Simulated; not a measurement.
**Mending a single-point calculation on AlNi**

System: AlNi (P4/mmm, 2 atoms in the cell).
Method of run A: DFT, PBE, plane waves, PAW, no spin polarisation.

The structure derives from a Materials Project entry. Some settings of this run were made unusual or wrong on purpose. Text and figures count atoms from 1; the logs count them from 0 in places.

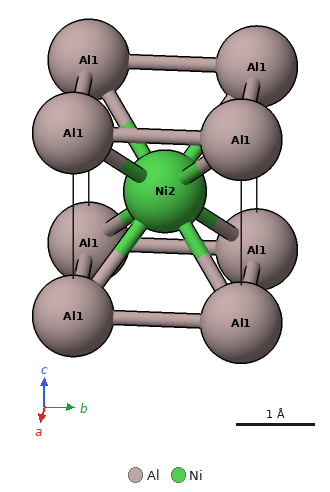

**Figure 1.** The structure (ball-and-stick view of the cell of the calculation, seen at an oblique angle; atoms are numbered from 1 in the order of the input). Near neighbours in the crystal (not all of them lie inside the picture): Al has 4 Al at 2.17 Å and 8 Ni at 2.02 Å; Ni has 8 Al at 2.02 Å and 4 Ni at 2.17 Å.

**Input, run A**
```yaml
crystal:
  lattice:
    - [1.5378861, -1.5378861, 0.0]
    - [1.5378861, 1.5378861, 0.0]
    - [0.0, 0.0, 2.62087566]
  atoms:
    - { symbol: Al, position: [0.0, 0.0, 0.0] }
    - { symbol: Ni, position: [0.5, 0.5, 0.5] }
basis:
  ecutwfc: 420
kpoints:
  mp_grid: { grid: [22, 22, 22] }
hamiltonian:
  xc: pbe
scf:
  occupations: { method: gaussian, width: 0.15 }
  max_iter: 80
output:
  forces: true
  eigenvalues: true
  stress: true
```

Launched with:
```bash
dft run input.yaml --threads 1 --pin off --max-ram 2560MiB --backend cpu --events-out ev --progress --plain --runs-dir out
```

Hardware: 1 thread of AMD EPYC (Zen 3), 32 GiB of memory available, shared host.

**Output, shortened to warnings, some set-up lines, iterations and results (run A)**
```
Basis set: ecut = 420 eV, 253 PW (Γ), exchange–correlation on 30×30×36 points (8 copies of the dense FFT grid, shifted against one another)
Symmetry: 16 space group operations
k-points: 936 of 10648
Initial density: superposition of atomic densities (neutral atoms: chi_scale 0, normalization atom), corrected by the library's trained network
[...]
SCF iter   1: F=—  HF=-6369.162670 eV  |F-HF|=—  |Δ(HF+E_count)|=         —  Δρ=2.34e-2  dr2=1.35e-2  ethr=1.77e-3  ⟨swp⟩=6.1  Hψ=75167  notcnv=0
SCF iter   2: F=—  HF=-6369.157902 eV  |F-HF|=—  |Δ(HF+E_count)|=   4.77e-3  Δρ=1.30e-2  dr2=4.97e-3  ethr=6.44e-5  ⟨swp⟩=1.2  Hψ=22005  notcnv=0  defer=1
SCF iter   3: F=—  HF=-6369.155788 eV  |F-HF|=—  |Δ(HF+E_count)|=   2.11e-3  Δρ=1.45e-3  dr2=1.16e-4  ethr=2.37e-5  ⟨swp⟩=2.3  Hψ=19243  notcnv=0  defer=1
SCF iter   4: F=—  HF=-6369.155767 eV  |F-HF|=—  |Δ(HF+E_count)|=   2.07e-5  Δρ=6.34e-4  dr2=2.35e-5  ethr=5.51e-7  ⟨swp⟩=2.5  Hψ=22773  notcnv=0  defer=1
SCF iter   5: F=—  HF=-6369.155694 eV  |F-HF|=—  |Δ(HF+E_count)|=   7.31e-5  Δρ=7.52e-5  dr2=2.28e-7  ethr=1.12e-7  ⟨swp⟩=2.4  Hψ=21040  notcnv=0  defer=1
SCF iter   6: F=-6369.155694 eV  HF=-6369.155694 eV  |F-HF|=1.05e-10  |Δ(HF+E_count)|=   1.56e-8  Δρ=7.27e-6  dr2=2.15e-9  ethr=4.76e-10  ⟨swp⟩=7.8  Hψ=70321  notcnv=0
SCF 1 converged in 6 iterations: F = -6369.155694 eV  dr2 = 2.15e-9
SCF converged after 6 iterations
Free energy (F): -6369.155694 eV
Harris-Foulkes:  -6369.155694 eV  (|F-HF|=1.05e-10)
Internal energy: -6369.148970 eV  (E = F + TS)
E sigma→0 (E₀):  -6369.152332 eV
Entropy (-TS):   -0.006724 eV (-3.362 meV/atom)
Fermi energy:    29.795704 eV
--- Per-component energies (eV) ---
  E_band       = -69.178070
  E_kinetic    = 348.866925
  E_local      = -3513.500996  (includes V_loc(G=0)·N_el)
  E_nonlocal   = 656.286864
  E_hartree    = 1565.152286
  E_xc         = -139.802137
  E_vxc        = -158.225988  (∫ρ·V_xc dr)
  E_paw        = -2101.684896  (= ΣΔE_a)
  E_vpaw       = -532.912014  (= ΣTr[D̂ρ^β])
  E_aug_tail   = 0.000482  (compensation charges beyond the density's cutoff)
  E_ewald      = -3184.467497
  E_smearing   = -0.006724  (= −TS)
  E_closure    = 0.000000  (closes the sum)
  Σ components = -6369.155694   (vs F -6369.155694, Δ=0.00e0)
--- Forces (eV/Å), atoms counted from 1 ---
  atom   1  Al    -0.00000000    -0.00000000     0.00000000
  atom   2  Ni     0.00000000    -0.00000000    -0.00000000
  max |Σ_I F_I| component: 5.92e-29 eV/Å
--- Stress (GPa, compression-positive) ---
      463.132620      -0.000000      -0.000000
       -0.000000     463.132620       0.000000
       -0.000000       0.000000     418.900452
  P = ⅓ Tr σ = 448.3886 GPa (4483.886 kbar)
```

Q: Diagnose this run and give a change of the input that cures it.

A: A setting was made wrong on purpose: a lattice far too small (`crystal.lattice`). The atoms are squeezed together and the pressure is enormous. The run converged all the same; its numbers are those of the faulty input and shouldn't be used.

A run of the same system that converges differs from this input as follows (lines with − go, lines with + come):
```diff
-    - [1.5378861, -1.5378861, 0.0]
-    - [1.5378861, 1.5378861, 0.0]
-    - [0.0, 0.0, 2.62087566]
+    - [1.9223576285, -1.9223576285, 0.0]
+    - [1.9223576285, 1.9223576285, 0.0]
+    - [0.0, 0.0, 3.2760945808]
-  max_iter: 80
```

**Output, shortened to warnings, some set-up lines, iterations and results (run B)**
```
Basis set: ecut = 420 eV, 471 PW (Γ), exchange–correlation on 40×40×48 points (8 copies of the dense FFT grid, shifted against one another)
Symmetry: 16 space group operations
k-points: 936 of 10648
Initial density: superposition of atomic densities (neutral atoms: chi_scale 0, normalization atom), corrected by the library's trained network
[...]
SCF iter   1: F=—  HF=-6378.448606 eV  |F-HF|=—  |Δ(HF+E_count)|=         —  Δρ=3.00e-3  dr2=9.19e-4  ethr=1.77e-3  ⟨swp⟩=4.4  Hψ=63122  notcnv=0
SCF iter   2: F=—  HF=-6378.448546 eV  |F-HF|=—  |Δ(HF+E_count)|=   5.97e-5  Δρ=1.61e-3  dr2=3.85e-4  ethr=4.38e-6  ⟨swp⟩=2.3  Hψ=28668  notcnv=0
SCF iter   3: F=—  HF=-6378.448529 eV  |F-HF|=—  |Δ(HF+E_count)|=   1.73e-5  Δρ=1.25e-4  dr2=1.88e-6  ethr=1.83e-6  ⟨swp⟩=1.1  Hψ=14223  notcnv=0
SCF iter   4: F=—  HF=-6378.448576 eV  |F-HF|=—  |Δ(HF+E_count)|=   4.74e-5  Δρ=3.82e-5  dr2=2.44e-7  ethr=8.96e-9  ⟨swp⟩=2.1  Hψ=22675  notcnv=0
SCF iter   5: F=-6378.448576 eV  HF=-6378.448576 eV  |F-HF|=1.08e-8  |Δ(HF+E_count)|=   5.41e-9  Δρ=1.19e-5  dr2=1.59e-8  ethr=1.16e-9  ⟨swp⟩=2.3  Hψ=18553  notcnv=0
SCF iter   6: F=-6378.448576 eV  HF=-6378.448576 eV  |F-HF|=6.58e-10  |Δ(HF+E_count)|=  1.66e-10  Δρ=2.05e-6  dr2=6.97e-10  ethr=7.57e-11  ⟨swp⟩=3.4  Hψ=48447  notcnv=0
SCF 1 converged in 6 iterations: F = -6378.448576 eV  dr2 = 6.97e-10
SCF converged after 6 iterations
Free energy (F): -6378.448576 eV
Harris-Foulkes:  -6378.448576 eV  (|F-HF|=6.58e-10)
Internal energy: -6378.436754 eV  (E = F + TS)
E sigma→0 (E₀):  -6378.442665 eV
Entropy (-TS):   -0.011822 eV (-5.911 meV/atom)
Fermi energy:    13.785650 eV
--- Per-component energies (eV) ---
  E_band       = -340.145612
  E_kinetic    = 310.345772
  E_local      = -4501.737934  (includes V_loc(G=0)·N_el)
  E_nonlocal   = 647.268703
  E_hartree    = 1939.230551
  E_xc         = -126.109943
  E_vxc        = -140.400738  (∫ρ·V_xc dr)
  E_paw        = -2099.860468  (= ΣΔE_a)
  E_vpaw       = -534.084282  (= ΣTr[D̂ρ^β])
  E_aug_tail   = 0.000558  (compensation charges beyond the density's cutoff)
  E_ewald      = -2547.573993
  E_smearing   = -0.011822  (= −TS)
  E_closure    = -0.000000  (closes the sum)
  Σ components = -6378.448576   (vs F -6378.448576, Δ=0.00e0)
--- Forces (eV/Å), atoms counted from 1 ---
  atom   1  Al    -0.00000000    -0.00000000     0.00000000
  atom   2  Ni     0.00000000    -0.00000000    -0.00000000
  max |Σ_I F_I| component: 9.85e-29 eV/Å
--- Stress (GPa, compression-positive) ---
        3.854703      -0.000000      -0.000000
       -0.000000       3.854703       0.000000
       -0.000000       0.000000      -4.355259
  P = ⅓ Tr σ = 1.1180 GPa (11.180 kbar)
```

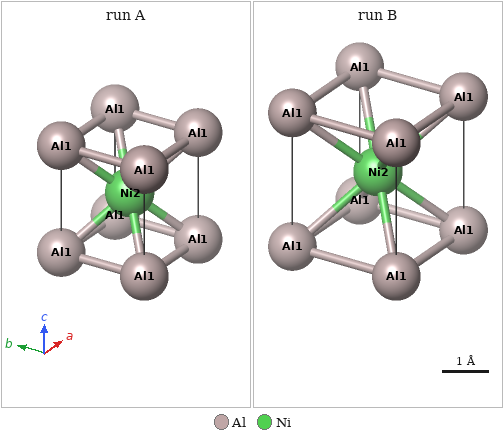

**Figure 2.** The two input geometries at one scale (ball-and-stick view of the cell of the calculation, seen at an oblique angle). No atom moves by more than 0.005 Å relative to the cell. Cell: a = b 2.175 → 2.719 Å (+25.0 %), c 2.621 → 3.276 Å (+25.0 %). Volume +95.3 %. Among the contacts that change: Al1–Al1 2.175 → 2.719 Å, Ni2–Ni2 2.175 → 2.719 Å, Al1–Ni2 2.020 → 2.526 Å.

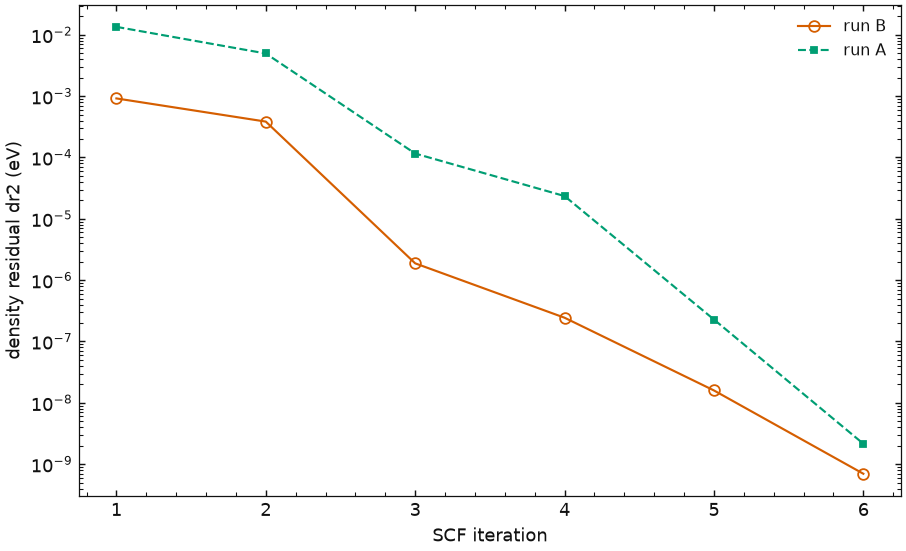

**Figure 3.** Convergence of the two runs: density residual dr2 against the SCF iteration. Run B takes 6 iterations in all, and run A takes 6.

**The two runs side by side**

| quantity | run A | run B |
| --- | --- | --- |
| outcome | converged | converged |
| free energy per atom (eV) | −3184.5778 | −3189.2243 |
| energy per atom, smearing taken to zero (eV) | −3184.5762 | −3189.2213 |
| gap on the mesh (eV) | 0.00 | 0.00 |
| pressure (GPa) | 448.39 | 1.12 |
| volume per atom (Å³) | 6.20 | 12.11 |
| largest force (eV/Å) | 0.000 | 0.000 |
| SCF iterations | 6 | 6 |
| irreducible k-points | 936 | 936 |
| plane waves at Γ | 253 | 471 |
| wall time (shared host) | 8.4 s | 12 s |

With the same functional and potentials, run B lies 4646.4 meV per atom lower. The pressure goes from 448.39 to 1.12 GPa. The volume per atom goes from 6.20 to 12.11 Å³. The number of SCF iterations is the same. The plane waves at Γ go from 253 to 471. On the same kind of shared host run B took about 1.4 times as long.

Notes on run B: The run has no spin polarisation, so a magnetic state may lie lower.
